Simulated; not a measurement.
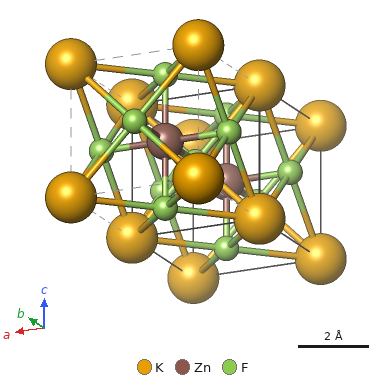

Ball-and-stick representation of a periodic structure, projected from a general direction. A 1×2×1 array of cells is drawn; the simulation cell has the solid edges.

The run was set up as follows:
```yaml
crystal:
  lattice:
    - [4.05, 0.0253125, 0.0]
    - [0.0253125, 4.05, 0.0]
    - [0.0, 0.0, 4.05]
  atoms:
    - { symbol: K, position: [0.0, 0.0, 0.0] }
    - { symbol: Zn, position: [0.5, 0.5, 0.5] }
    - { symbol: F, position: [0.5, 0.5, 0.0] }
    - { symbol: F, position: [0.0, 0.5, 0.5] }
    - { symbol: F, position: [0.5, 0.0, 0.5] }
basis:
  ecutwfc: 500
kpoints:
  mp_grid: { grid: [6, 6, 6] }
hamiltonian:
  xc: r2scan
scf:
  occupations: { method: gaussian, width: 0.05 }
output:
  forces: true
  stress: true
  eigenvalues: true
  write_density: true
  write_potential: true
  elf: true
  volumetric_format: npy
```
Run as:
```sh
dft run input.yaml --threads 1 --pin off --max-ram 2560MiB --backend cpu --events-out ev --progress --plain --runs-dir out
```

Level of theory and settings: DFT r2SCAN, scalar-relativistic, plane waves, PAW, a cutoff energy of 500 eV, k-point mesh 6×6×6, Gaussian smearing of 0.05 eV, no spin polarisation.

Q: Predict the gap.

A: An insulator at this level, with a gap of 4.63 eV on the k-mesh (the true edges may lie between mesh points, so the gap can be somewhat smaller).

Q: Would the cell expand or shrink if it could?

A: The computed pressure is -0.2 GPa (stretched: it would shrink).

The structure comes from a structure as deposited in the Crystallography Open Database. The cell was then strained or its atoms displaced on purpose. The program was used for an electronic-structure calculation on it.

The r2SCAN single point behind this (5 atoms in its input) took 18 s of wall time on one thread of Arm Neoverse V1, with a peak memory of 0.49 GiB. The host was shared with other jobs. The program was a development build.
